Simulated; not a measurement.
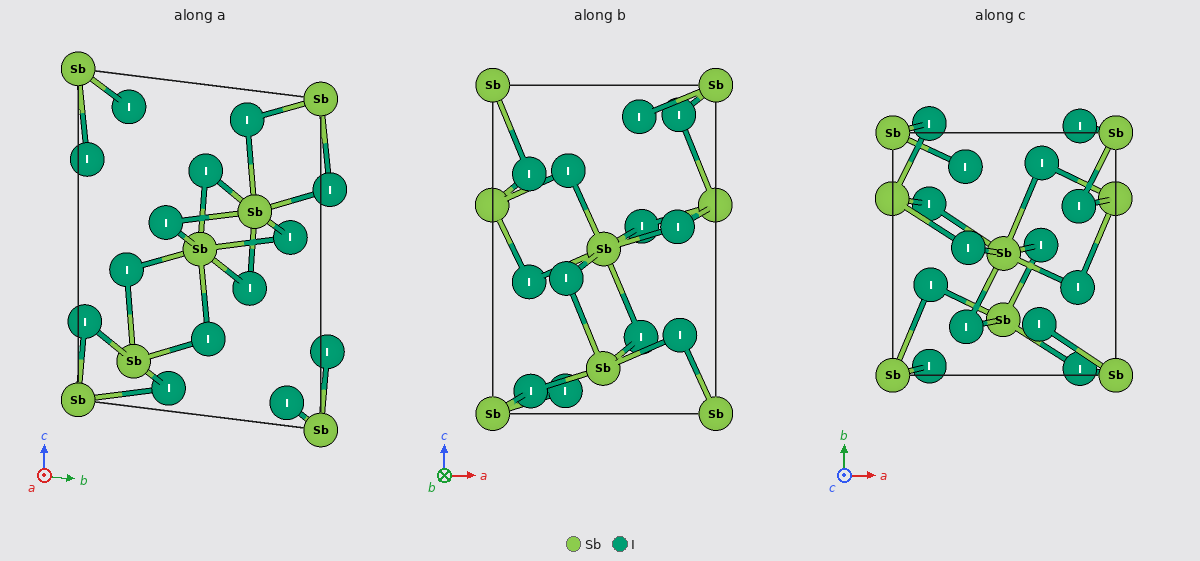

We look at a ball-and-stick model of the crystal along the a axis, along the b axis and along the c axis. The edges of the unit cell are marked.

The composition is SbI₃.

Question: What are the neighbours of I?

Answer: Each I has two Sb in a bent arrangement.

Question: Give the coordination environment of Sb.

Answer: Six I in a distorted octahedral arrangement.

Question: Does the bonding give isolated units, chains, sheets or a framework?

Answer: The contacts within bonding distance build SbI3 layers parallel to (01-1).

Its origin is a structure as deposited in the Crystallography Open Database. The cell is a frame of a molecular-dynamics run on it. It was run through an electronic-structure code as a DFT input.
